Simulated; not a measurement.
**Two runs on LaCu₂**

System: LaCu₂ (P6/mmm, 3 atoms in the cell).
Method of run A: DFT, PBE, all-electron LAPW, scalar-relativistic, no spin polarisation.

The structure derives from an entry of the Crystallography Open Database. Text and figures count atoms from 1; the logs count them from 0 in places.

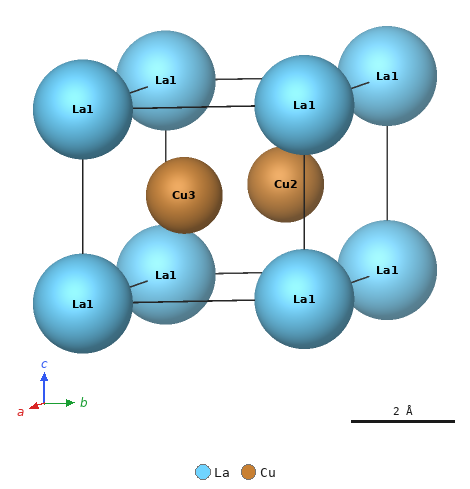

Figure 1. The input geometry (spheres-only view of the cell of the calculation, seen slightly off an axis; atoms are numbered from 1 in the order of the input).

Input, run A:
```yaml
crystal:
  lattice:
    - [4.3460015567, 0.0, 0.0]
    - [-2.1730007784, 3.763747753, 0.0]
    - [0.0, 0.0, 3.807]
  atoms:
    - { symbol: La, position: [0.0, 0.0, 0.0] }
    - { symbol: Cu, position: [0.3333333333, 0.6666666667, 0.5] }
    - { symbol: Cu, position: [0.6666666667, 0.3333333333, 0.5] }
kpoints:
  mp_grid: { grid: [11, 11, 11] }
  band_path:
    path:
      - [0.0, 0.0, 0.0]
      - [0.5, 0.0, 0.0]
      - [0.3333333333, 0.3333333333, 0.0]
      - [0.0, 0.0, 0.0]
      - [0.0, 0.0, 0.5]
      - [0.5, 0.0, 0.5]
      - [0.3333333333, 0.3333333333, 0.5]
      - [0.0, 0.0, 0.5]
      - [0.5, 0.0, 0.5]
    npoints: 8
scf:
  occupations: { method: fermi_dirac, width: 0.05 }
hamiltonian:
  xc: pbe
  pseudopotentials: { kind: all_electron, lapw: { basis_error: 0.001 } }
output:
  forces: true
  stress: true
  eigenvalues: true
  fatbands: true
  populations: true
  dos: { projected: true, de: 0.2, e_range: [-14, 8] }
```

Command:
```bash
dft run input.yaml --threads 1 --pin off --max-ram 3072MiB --backend cpu --events-out ev --progress --plain --runs-dir out
```

Hardware: 1 thread of an x86-64 CPU, shared host.

Output, shortened to warnings, some set-up lines, iterations and results (run A):
```
Basis set: ecut = 307.6632328522261 eV, 779 PW (Γ), exchange–correlation at level 2
Symmetry: 24 space group operations
k-points: 96 of 1331
Initial density: superposition of atomic densities (chi_scale 0.1, normalization cell, long waves kept (reshape's long-wave potential 0.00 eV rms))
[...]
SCF iter   1: F=—  HF=-321181.166308 eV  |F-HF|=—  |Δ(HF+E_count)|=         —  Δρ=8.73e-2  dr2=9.76e0  ethr=1.45e-2  ⟨swp⟩=2.0  Hψ=25593  notcnv=0
SCF iter   2: F=—  HF=-321201.710112 eV  |F-HF|=—  |Δ(HF+E_count)|=    2.05e1  Δρ=6.68e-2  dr2=6.04e0  ethr=1.45e-2  ⟨swp⟩=3.0  Hψ=13880  notcnv=0
SCF iter   3: F=—  HF=-321183.115904 eV  |F-HF|=—  |Δ(HF+E_count)|=    1.86e1  Δρ=4.31e-2  dr2=2.76e0  ethr=9.01e-3  ⟨swp⟩=2.2  Hψ=12164  notcnv=0
SCF iter   4: F=—  HF=-321177.515672 eV  |F-HF|=—  |Δ(HF+E_count)|=    5.60e0  Δρ=9.80e-3  dr2=1.65e-1  ethr=2.46e-4  ⟨swp⟩=2.0  Hψ=21072  notcnv=0
SCF iter   5: F=—  HF=-321177.545579 eV  |F-HF|=—  |Δ(HF+E_count)|=         —  Δρ=8.95e-3  dr2=1.37e-1  ethr=2.46e-4  ⟨swp⟩=2.0  Hψ=12384  notcnv=0
SCF iter   6: F=—  HF=-321177.473077 eV  |F-HF|=—  |Δ(HF+E_count)|=   7.25e-2  Δρ=4.39e-3  dr2=3.60e-2  ethr=2.05e-4  ⟨swp⟩=2.0  Hψ=11852  notcnv=0
SCF iter   7: F=—  HF=-321177.461159 eV  |F-HF|=—  |Δ(HF+E_count)|=   1.19e-2  Δρ=8.14e-4  dr2=1.11e-3  ethr=5.38e-5  ⟨swp⟩=2.1  Hψ=12363  notcnv=0
SCF iter   8: F=—  HF=-321177.461048 eV  |F-HF|=—  |Δ(HF+E_count)|=   1.10e-4  Δρ=7.89e-4  dr2=8.31e-4  ethr=1.66e-6  ⟨swp⟩=2.0  Hψ=11706  notcnv=0
SCF iter   9: F=—  HF=-321177.460806 eV  |F-HF|=—  |Δ(HF+E_count)|=   2.43e-4  Δρ=4.68e-4  dr2=3.58e-4  ethr=1.24e-6  ⟨swp⟩=2.0  Hψ=11706  notcnv=0
SCF iter  10: F=—  HF=-321177.460653 eV  |F-HF|=—  |Δ(HF+E_count)|=   1.53e-4  Δρ=4.65e-5  dr2=2.35e-6  ethr=5.35e-7  ⟨swp⟩=2.1  Hψ=11715  notcnv=0
SCF iter  11: F=—  HF=-321177.460652 eV  |F-HF|=—  |Δ(HF+E_count)|=   1.42e-6  Δρ=2.45e-5  dr2=9.46e-7  ethr=3.51e-9  ⟨swp⟩=3.0  Hψ=12456  notcnv=0
SCF iter  12: F=-321177.460651 eV  HF=-321177.460651 eV  |F-HF|=6.27e-8  |Δ(HF+E_count)|=   3.00e-7  Δρ=5.46e-6  dr2=3.90e-8  ethr=1.41e-9  ⟨swp⟩=2.0  Hψ=11706  notcnv=0
SCF 1 converged in 12 iterations: F = -321177.460651 eV  dr2 = 3.90e-8
NSCF: frozen V_eff on 65 k-points
SCF converged after 12 iterations
Free energy (F): -321177.460651 eV
Harris-Foulkes:  -321177.460651 eV  (|F-HF|=6.27e-8)
Internal energy: -321177.447382 eV  (E = F + TS)
E sigma→0 (E₀):  -321177.454016 eV
Entropy (-TS):   -0.013270 eV (-4.423 meV/atom)
Fermi energy:    14.612509 eV
--- Per-component energies (eV) ---
  E_band       = -3196.065665
  E_kinetic    = 338446.668236
  E_xc         = -9230.472531
  E_electrostatic = -650393.643087  (all electrons and nuclei)
  E_smearing   = -0.013270  (= −TS)
  E_closure    = 0.000000  (closes the sum)
  E_atoms      = -321164.421334  (free atoms, spherical and without spin; not in F)
  Σ components = -321177.460651   (vs F -321177.460651, Δ=0.00e0)
  Basis errors (estimates in eV, not in F): energy 4.0e-4 per atom: plane waves 3.7e-4 (2.1e-4 summed), levels above the bands 1.4e-20, relativity 1.8e-7, radial functions 2.8e-5, core shells 8.0e-10; eigenvalues (radial functions only) 6.1e-7; not estimated: angular momenta, meshes, grids; target …
--- Forces (eV/Å), atoms counted from 1 ---
  atom   1  La    -0.00000000     0.00000000     0.00000000
  atom   2  Cu     0.00000000     0.00000000    -0.00000000
  atom   3  Cu    -0.00000000    -0.00000000     0.00000000
  max |Σ_I F_I| component: 9.25e-18 eV/Å
--- Stress (GPa, compression-positive) ---
        0.466031       0.000000      -0.000000
        0.000000       0.466031      -0.000000
       -0.000000      -0.000000       1.109238
  P = ⅓ Tr σ = 0.6804 GPa (6.804 kbar)
--- Löwdin populations: 3 sites ---
  site symbol       q [e]
     0     La     57.3847
     1     Cu     28.7057
     2     Cu     28.7057
  spilling = 0.001773 (of n_electrons = 115.000000)
```

For run B the input was changed thus:
```diff
+  hubbard: { sites: [{ species: La, l: f, u_eff: 4.0 }], double_counting: fll }
-  fatbands: true
-  dos: { projected: true, de: 0.2, e_range: [-14, 8] }
```

How does run B compare with run A?

The total energies belong to different models, so their difference says nothing on which is more stable or more accurate. The pressure goes from 0.68 to 1.49 GPa. The number of SCF iterations is the same.

Output, shortened to warnings, some set-up lines, iterations and results (run B):
```
Basis set: ecut = 307.6632328522261 eV, 779 PW (Γ), exchange–correlation at level 2
Symmetry: 24 space group operations
k-points: 96 of 1331
Initial density: superposition of atomic densities (chi_scale 0.1, normalization cell, long waves kept (reshape's long-wave potential 0.00 eV rms))
[...]
SCF iter   1: F=—  HF=-321180.496388 eV  |F-HF|=—  |Δ(HF+E_count)|=         —  Δρ=7.26e-2  dr2=5.92e0  ethr=8.82e-3  ⟨swp⟩=2.0  Hψ=25666  notcnv=0
SCF iter   2: F=—  HF=-321195.227059 eV  |F-HF|=—  |Δ(HF+E_count)|=    1.47e1  Δρ=5.80e-2  dr2=4.43e0  ethr=8.82e-3  ⟨swp⟩=3.0  Hψ=14045  notcnv=0
SCF iter   3: F=—  HF=-321181.194986 eV  |F-HF|=—  |Δ(HF+E_count)|=    1.40e1  Δρ=3.59e-2  dr2=1.89e0  ethr=6.62e-3  ⟨swp⟩=2.5  Hψ=11618  notcnv=0
SCF iter   4: F=—  HF=-321177.231013 eV  |F-HF|=—  |Δ(HF+E_count)|=    3.96e0  Δρ=7.68e-3  dr2=7.32e-2  ethr=1.09e-4  ⟨swp⟩=2.0  Hψ=21121  notcnv=0
SCF iter   5: F=—  HF=-321177.239984 eV  |F-HF|=—  |Δ(HF+E_count)|=         —  Δρ=5.29e-3  dr2=4.94e-2  ethr=1.09e-4  ⟨swp⟩=2.1  Hψ=12237  notcnv=0
SCF iter   6: F=—  HF=-321177.213427 eV  |F-HF|=—  |Δ(HF+E_count)|=   2.66e-2  Δρ=1.37e-3  dr2=2.04e-3  ethr=7.38e-5  ⟨swp⟩=2.3  Hψ=11956  notcnv=0
SCF iter   7: F=—  HF=-321177.212023 eV  |F-HF|=—  |Δ(HF+E_count)|=   1.40e-3  Δρ=3.89e-4  dr2=1.80e-4  ethr=3.04e-6  ⟨swp⟩=2.9  Hψ=11841  notcnv=0
SCF iter   8: F=—  HF=-321177.212044 eV  |F-HF|=—  |Δ(HF+E_count)|=   2.16e-5  Δρ=4.40e-4  dr2=2.44e-4  ethr=2.69e-7  ⟨swp⟩=2.0  Hψ=11709  notcnv=0
SCF iter   9: F=—  HF=-321177.211928 eV  |F-HF|=—  |Δ(HF+E_count)|=   1.17e-4  Δρ=2.08e-4  dr2=6.47e-5  ethr=2.69e-7  ⟨swp⟩=2.0  Hψ=11708  notcnv=0
SCF iter  10: F=—  HF=-321177.211899 eV  |F-HF|=—  |Δ(HF+E_count)|=   2.89e-5  Δρ=3.74e-5  dr2=1.92e-6  ethr=9.65e-8  ⟨swp⟩=2.0  Hψ=11708  notcnv=0
SCF iter  11: F=—  HF=-321177.211899 eV  |F-HF|=—  |Δ(HF+E_count)|=   3.61e-9  Δρ=2.76e-5  dr2=1.11e-6  ethr=2.87e-9  ⟨swp⟩=2.0  Hψ=11711  notcnv=0
SCF iter  12: F=-321177.211898 eV  HF=-321177.211898 eV  |F-HF|=4.89e-9  |Δ(HF+E_count)|=   5.81e-7  Δρ=2.40e-6  dr2=6.41e-9  ethr=1.66e-9  ⟨swp⟩=2.1  Hψ=11718  notcnv=0
SCF 1 converged in 12 iterations: F = -321177.211898 eV  dr2 = 6.41e-9
NSCF: frozen V_eff on 65 k-points
SCF converged after 12 iterations
Free energy (F): -321177.211898 eV
Harris-Foulkes:  -321177.211898 eV  (|F-HF|=4.89e-9)
Internal energy: -321177.198881 eV  (E = F + TS)
E sigma→0 (E₀):  -321177.205389 eV
Entropy (-TS):   -0.013017 eV (-4.339 meV/atom)
Fermi energy:    14.683112 eV
--- Per-component energies (eV) ---
  E_band       = -3203.142503
  E_kinetic    = 338447.532003
  E_xc         = -9230.002455
  E_hubbard    = 0.167743  (on-site DFT+U / exact-exchange correction)
  E_vhub       = 0.166590  (the Hubbard potential's part of the band-sum identity)
  E_electrostatic = -650394.896171  (all electrons and nuclei)
  E_smearing   = -0.013017  (= −TS)
  E_closure    = 0.000000  (closes the sum)
  E_atoms      = -321164.421334  (free atoms, spherical and without spin; not in F)
  Σ components = -321177.211898   (vs F -321177.211898, Δ=0.00e0)
  Basis errors (estimates in eV, not in F): energy 3.9e-4 per atom: plane waves 3.6e-4 (2.0e-4 summed), levels above the bands 5.0e-33, relativity 1.7e-7, radial functions 2.3e-5, core shells 7.8e-10; eigenvalues (radial functions only) 6.1e-7; not estimated: angular momenta, meshes, grids; target …
--- Forces (eV/Å), atoms counted from 1 ---
  atom   1  La    -0.00000000     0.00000000     0.00000000
  atom   2  Cu     0.00000000     0.00000000    -0.00000000
  atom   3  Cu    -0.00000000    -0.00000000     0.00000000
  max |Σ_I F_I| component: 4.63e-18 eV/Å
--- Stress (GPa, compression-positive) ---
        1.159632       0.000000      -0.000000
        0.000000       1.159632      -0.000000
       -0.000000      -0.000000       2.144474
  P = ⅓ Tr σ = 1.4879 GPa (14.879 kbar)
Occupation matrices written to [file]
--- Löwdin populations: 3 sites ---
  site symbol       q [e]
     0     La     57.3837
     1     Cu     28.7064
     2     Cu     28.7064
  spilling = 0.001770 (of n_electrons = 115.000000)
```

The two runs side by side:

| quantity | run A | run B |
| --- | --- | --- |
| outcome | converged | converged |
| free energy per atom (eV) | −107059.1536 | −107059.0706 |
| energy per atom, smearing taken to zero (eV) | −107059.1513 | −107059.0685 |
| pressure (GPa) | 0.68 | 1.49 |
| largest force (eV/Å) | 0.000 | 0.000 |
| SCF iterations | 12 | 12 |
| irreducible k-points | 96 | 96 |
| plane waves at Γ | 779 | 779 |
| wall time (shared host) | 61 s | 71 s |
